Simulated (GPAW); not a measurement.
# PbO2 (P4_2/mnm) in GPAW: equation of state

Aim: energy against volume of PbO2 in PBEsol, for its equilibrium volume and stiffness.

Program: GPAW 26.7.0. These are calculated values, not measurements. Logs are shortened: lines on timing, memory, paths and dates and some standing lists are left out, and cuts for length are marked. The log counts tension as positive stress, the text compression.

**1. Starting point**

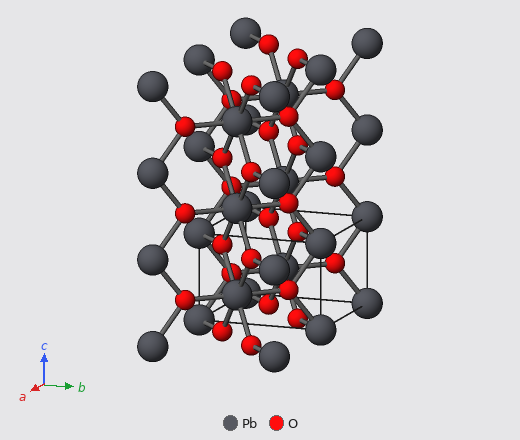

The structure, seen slightly off an axis (lead dark grey, oxygen red).

The cell is a database's computed one.

**2. Equation of state, PBEsol**

run.py reads:

```python
from ase import Atoms
from ase.eos import EquationOfState
from ase.io import Trajectory
from ase.units import GPa
from ase.parallel import parprint
from gpaw import GPAW, PW, setup_paths

setup_paths.insert(0, '.')

atoms = Atoms(['Pb', 'Pb', 'O', 'O', 'O', 'O'],
              cell=[[4.99495987, 0.0, 0.0],
                    [0.0, 4.99495987, 0.0],
                    [0.0, 0.0, 3.40900096]],
              scaled_positions=[[0.5, 0.5, 0.5],
                                [0.0, 0.0, 0.0],
                                [0.69257104, 0.69257104, 0.0],
                                [0.80742896, 0.19257104, 0.5],
                                [0.19257104, 0.80742896, 0.5],
                                [0.30742896, 0.30742896, 0.0]],
              pbc=True)

traj = Trajectory('eos.traj', 'w')
volumes, energies = [], []
for x in [0.94, 0.96, 0.98, 1.0, 1.02, 1.04, 1.06]:
    a = atoms.copy()
    a.set_cell(atoms.cell * x**(1 / 3), scale_atoms=True)
    calc = GPAW(mode=PW(800),
                xc='PBEsol',
                kpts={'size': (6, 6, 8), 'gamma': True},
                occupations={'name': 'fermi-dirac', 'width': 0.05},
                nbands=43,
                convergence={'density': 1e-05, 'energy': 1e-05},
                maxiter=150,
                txt=f'eos-{x:.2f}.txt')
    a.calc = calc
    energies.append(a.get_potential_energy(force_consistent=True))
    volumes.append(a.get_volume())
    p = -a.get_stress()[:3].mean() / GPa
    calc.write(f'eos-{x:.2f}.gpw')
    traj.write(a)
    parprint(f'{x:.2f} {volumes[-1]:10.4f} A^3 {energies[-1]:14.6f} eV {p:9.3f} GPa', flush=True)

v0, e0, B = EquationOfState(volumes, energies, eos='birchmurnaghan').fit()
parprint(f'V0 = {v0:.4f} A^3, E0 = {e0:.6f} eV, B0 = {B / GPa:.2f} GPa')
```

Potentials or basis: PAW data sets generated in the run's folder for this functional, pw.

On the command line:

```bash
$ gpaw-setup -f PBEsol O Pb
$ OMP_NUM_THREADS=1 mpirun -n 4 gpaw python run.py
```

The program printed:

```text
__  _  _
 | _ |_)|_||  |
 |__||  | ||/\| - 26.7.0

Input parameters:
  mode=PW(ecut=800.0),
  convergence={'density': 1e-05, 'energy': 1e-05},
  kpts=MonkhorstPack(size=(6, 6, 8), gamma=True),
  maxiter=150,
  nbands=43,
  occupations=Occupations(name='fermi-dirac', width=0.05),
  xc=XC(name='PBEsol')

Diagonalizing LCAO Hamiltonian
Converting LCAO to pw mode
    .-----------.
   /|           |
  / |           |
 *  | O         |
 |  .----PbO----.
 | /       O   /
 |/   O       /
 Pb----------*

Atoms  # Å, Bohr magnetons
|   | symbol |        x |        y |        z |    initial magnetic moments |
|---|--------|----------|----------|----------|-----------------------------|
| 0 |     Pb | 2.446497 | 2.446497 | 1.669705 | ( 0.0000,  0.0000,  0.0000) |
| 1 |     Pb | 0.000000 | 0.000000 | 0.000000 | ( 0.0000,  0.0000,  0.0000) |
| 2 |      O | 3.388745 | 3.388745 | 0.000000 | ( 0.0000,  0.0000,  0.0000) |
| 3 |      O | 3.950744 | 0.942249 | 1.669705 | ( 0.0000,  0.0000,  0.0000) |
| 4 |      O | 0.942249 | 3.950744 | 1.669705 | ( 0.0000,  0.0000,  0.0000) |
| 5 |      O | 1.504248 | 1.504248 | 0.000000 | ( 0.0000,  0.0000,  0.0000) |

Unit cell  # Å
| periodic |        x |        y |        z |  lengths |    angles |
|----------|----------|----------|----------|----------|-----------|
|      yes | 4.892993 | 0.000000 | 0.000000 | 4.892993 | 90.000000 |
|      yes | 0.000000 | 4.892993 | 0.000000 | 4.892993 | 90.000000 |
|      yes | 0.000000 | 0.000000 | 3.339410 | 3.339410 | 90.000000 |

Number of symmetries: 8
Symmetry operations  # r_c * U_cc + t_c -> r_c
|   | kind |            matrix            |
|---|------|------------------------------|
| 0 |  E   |  1, 0, 0,  0, 1, 0,  0, 0, 1 |
| 1 |  σ   |  1, 0, 0,  0, 1, 0,  0, 0,-1 |
| 2 |  σ   |  0, 1, 0,  1, 0, 0,  0, 0, 1 |
| 3 |  C2  |  0, 1, 0,  1, 0, 0,  0, 0,-1 |
| 4 |  σ   |  0,-1, 0, -1, 0, 0,  0, 0, 1 |
| 5 |  C2  |  0,-1, 0, -1, 0, 0,  0, 0,-1 |
| 6 |  C2  | -1, 0, 0,  0,-1, 0,  0, 0, 1 |
| 7 |  i   | -1, 0, 0,  0,-1, 0,  0, 0,-1 |

BZ-sampling:
  Number of BZ points: 288
  Number of IBZ points: 65

  Monkhorst-Pack size: [6, 6, 8]
  Monkhorst-Pack shift: [0.08333333333333333, 0.08333333333333333, 0.0625]

K-points  # in reciprocal-cell coordinates
|     |                                coordinates |     weight |
|-----|--------------------------------------------|------------|
|   0 | (  0.00000000,   0.00000000,   0.00000000) | 0.00347222 |
|   1 | (  0.00000000,   0.00000000,   0.12500000) | 0.00694444 |
|   2 | (  0.00000000,   0.00000000,   0.25000000) | 0.00694444 |
|   3 | (  0.00000000,   0.00000000,   0.37500000) | 0.00694444 |
|   4 | (  0.00000000,   0.00000000,   0.50000000) | 0.00347222 |
|   5 | (  0.16666667,  -0.16666667,   0.00000000) | 0.00694444 |
|   6 | (  0.16666667,  -0.16666667,   0.12500000) | 0.01388889 |
|   7 | (  0.16666667,  -0.16666667,   0.25000000) | 0.01388889 |
|   8 | (  0.16666667,  -0.16666667,   0.37500000) | 0.01388889 |
|   9 | (  0.16666667,  -0.16666667,   0.50000000) | 0.00694444 |
| ... |                                            |            |
|  64 | (  0.50000000,   0.50000000,   0.50000000) | 0.00347222 |

Plane wave coefficients: 4143
Cutoff: 800.0 eV

Spin-components: 1 (collinear spins)
Bands:           43
Projectors:      32
Spin-degeneracy: 2
Datatype:        complex128

Parallelization:
  kpt:    4
  domain: 1
  band:   1

Density:
  Valence electrons: 52.0
  Components: 1
  Grid points: [32 32 24]
  Charge: 0.0  # |e|

Potential:
  Grid points: [32 32 24]

species:
  Pb:
    name:    Lead
    Z:       82.0
    valence: 14
    core:    68
    charge:  0.0  # [|e|]
    compensation charges:
      type: gauss
      rc: 0.38  # [Å]
      lmax: 2
    cutoffs:
      filter: 2.36  # [Å]
      core: 2.43  # [Å]
    projectors
    | kind |    occ | energy [eV] | rcut [Å] |
    |------|--------|-------------|----------|
    |   6s |  2.000 |     -12.024 |    1.259 |
    |   6p |  2.000 |      -3.525 |    1.275 |
    |   5d | 10.000 |     -21.194 |    1.217 |
    |    s |        |      15.187 |    1.259 |
    |    p |        |      23.686 |    1.275 |
    |    d |        |       6.017 |    1.217 |

    Using partial waves for Pb as LCAO basis

  O:
    name:    Oxygen
    Z:       8.0
    valence: 6
    core:    2
    charge:  0.0  # [|e|]
    compensation charges:
      type: gauss
      rc: 0.21  # [Å]
      lmax: 2
    cutoffs:
      filter: 1.17  # [Å]
      core: 0.83  # [Å]
    projectors
    | kind |    occ | energy [eV] | rcut [Å] |
    |------|--------|-------------|----------|
    |   2s |  2.000 |     -23.808 |    0.688 |
    |   2p |  4.000 |      -8.972 |    0.598 |
    |    s |        |       3.404 |    0.688 |
    |    p |        |      18.239 |    0.598 |
    |    d |        |       0.000 |    0.619 |

    Using partial waves for O as LCAO basis

Reference energy: -1142381.856267  # eV

eigensolver:
  PPCG
  Converge bands: occupied
  niter=2

density mixing:
  MSR1-Mixer
  Pratt-step length: 0.05
  Maximum mixing coefficient: 0.75
  Old densities: 10
  SVD Regularization: 0.005
  Good broyden scale: 1.0
  Trust region scale: 1.0
  Backstep threshold: 4.0
  History deletion threshold: 6.0
  Fourier metric: weight=20.0, sigma=0.015

occupation numbers:
  Fermi-Dirac:
    width: 0.0500  # eV

poisson solver:
  ecut: 6400.0  # eV

xc functional:
  name: PBEsol with 2 nearest neighbor stencil

convergence criteria:
- Maximum integral of absolute [dens]ity change: 1e-05 electrons / valence electron
- Maximum [total energy] change in last 3 cyles: 1e-05 eV / valence electron
- Maximum integral of absolute [eigenst]ate change: 4e-08 eV^2 / valence electron
maximum number of iterations: 150

SCF iterations
|iter     | |      energy | eigst |  dens |
|---------|-|-------------|-------|-------|
|iter:   1| |  -40.610828 | +0.54 |       |
|iter:   2| |  -39.299125 | -1.13 | -0.89 |
|iter:   3| |  -35.642523 | -0.76 | -0.95 |
|iter:   4| |  -35.577470 | -2.62 | -1.46 |
|iter:   5| |  -35.575763 | -3.32 | -1.79 |
|iter:   6| |  -35.576162 | -4.59 | -2.86 |
|iter:   7| |  -35.576279c| -5.11 | -3.26 |
|iter:   8| |  -35.576218c| -5.63 | -3.39 |
|iter:   9| |  -35.576219c| -7.13 | -4.25 |
|iter:  10| |  -35.576219c| -7.48c| -4.86 |
|iter:  11| |  -35.576219c| -7.98c| -5.33c|

Converged in 11 steps
Energy contributions relative to reference atoms: (reference = -1142381.856267)

Energy contributions:
  Kinetic:          86.270432
  Coulomb:         -76.516675
  Zero:              0.194869
  External:          0.000000
  Xc:              -45.524099
  Entropy:          -0.001491
  Spinorbit:         0.000000
  ----------------------------
  Free energy:     -35.576964
  Extrapolated:    -35.576219

dipole moment: (-19.913581, -19.913581, -32.348388)  # |e|*Ang

Fermi level: 5.613
Eigenvalues  # (at kpt = [0.000, 0.000, 0.000])
| band index |      eig [eV] | occ [0-2] |
|------------|---------------|-----------|
|          0 |       -13.087 |     2.000 |
|        ... |               |           |
|         19 |         3.631 |     2.000 |
|         20 |         4.072 |     2.000 |
|         21 |         4.840 |     2.000 |
|         22 |         4.840 |     2.000 |
|         23 |         4.992 |     2.000 |
|         24 |         4.992 |     2.000 |
[... 8 lines left out ...]
|         33 |        17.056 |     0.000 |
|         34 |        17.545 |     0.000 |
|        ... |               |           |
|         42 |        25.650 |     0.000 |

No gap
No difference between direct/indirect transitions

Stress tensor  # eV/Ang^3
|         x |         y |         z |
|-----------|-----------|-----------|
| -0.049464 |  0.000000 |  0.000000 |
|  0.000000 | -0.049464 |  0.000000 |
|  0.000000 |  0.000000 | -0.066574 |

# Writing to eos-0.94.gpw (mode='')
```

stdout:

```text
0.94    79.9501 A^3     -35.576964 eV     8.839 GPa
0.96    81.6512 A^3     -35.651238 eV     5.043 GPa
0.98    83.3522 A^3     -35.688177 eV     1.717 GPa
1.00    85.0533 A^3     -35.691986 eV    -1.205 GPa
1.02    86.7544 A^3     -35.666540 eV    -3.793 GPa
1.04    88.4554 A^3     -35.615287 eV    -6.079 GPa
1.06    90.1565 A^3     -35.541205 eV    -8.089 GPa
V0 = 84.4045 A^3, E0 = -35.694165 eV, B0 = 143.04 GPa
```

Wall time 6.1 min (4 MPI ranks of Intel Xeon Platinum 8375C at 2.90GHz (Ice Lake), shared host); peak memory 0.5 GiB.

What came out:

```yaml
Equilibrium_volume: 14.07 Å³/atom
Bulk_modulus_at_fixed_shape_and_positions: 143 GPa
Pressure_derivative_of_the_bulk_modulus: 5.1
```

Energy against volume, from the lowest point:
```tsv
volume (Å³/atom)	energy (meV/atom)
13.325	19.17
13.609	6.79
13.892	0.63
14.176	0.00
14.459	4.24
14.743	12.78
15.026	25.13
```

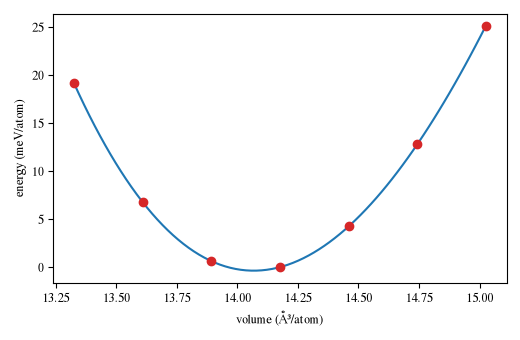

E(V) and its fit.

Caveat: the cell was scaled at fixed shape and fractional positions, which overstates the stiffness of a crystal with free parameters, most of all of layers and chains.
